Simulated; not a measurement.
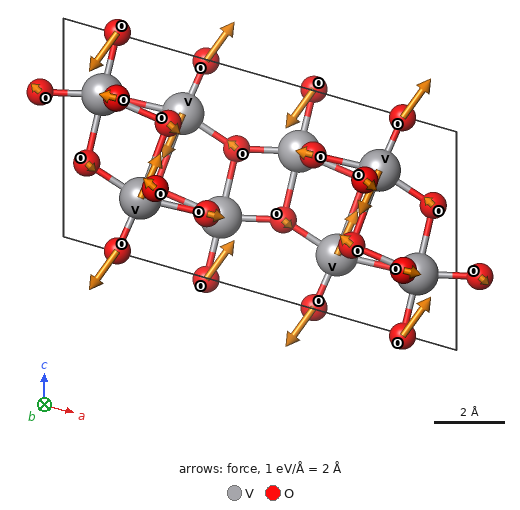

Starting geometry of crystalline VO$_{2}$ (a generated structure, set up in C2/m) with the computed forces as orange arrows. The picture is a ball-and-stick view of the conventional cell (2 times the calculation's cell), seen along the b axis. Lengths and directions refer to the drawn axes.

Computed with DFT, PBE, plane-wave PAW, default files, scalar-relativistic, frozen cores. (plane-wave cutoff 420 eV; k-point mesh 10 × 10 × 6; occupations fermi dirac; smearing width 0.05 eV; collinear spin; potentials kind: paw, frozen_core: stored; atoms relaxed in a fixed cell; force threshold 0.02 eV/Å; at most 60 steps)

What follows when this structure is relaxed?

Answer. It isn't relaxed: the largest force vector, on V atoms, is 0.72 eV/Å. The final displacements follow the starting forces only in part (cosine between the two patterns 0.64). The energy falls by 2.8 meV per atom in 5 geometry steps. Largest force component: 0.71 eV/Å at the start, 0.0088 eV/Å at the end. The largest moves, 0.031 Å, are those of O atoms. By element the largest moves are O 0.031 Å, V 0.021 Å. The cell stays as it was. Near-neighbour distances that change, for instance: O–V 2.302 → 2.266 Å, O–V 1.654 → 1.682 Å, O–V 2.065 → 2.090 Å, O–V 1.964 → 1.983 Å. The space group stays C2/m (No. 12).

The run behind this (12 atoms in its input) took 3.6 min (wall time) on 4 threads of Intel Xeon 6975P-C (Granite Rapids), with a peak memory of 2.5 GiB. Launch command: `dft run input.yaml --threads 4 --pin off --max-ram 8192MiB --backend cpu --events-out ev --progress --plain --runs-dir out`. The host was shared with other jobs. The program was a development build.
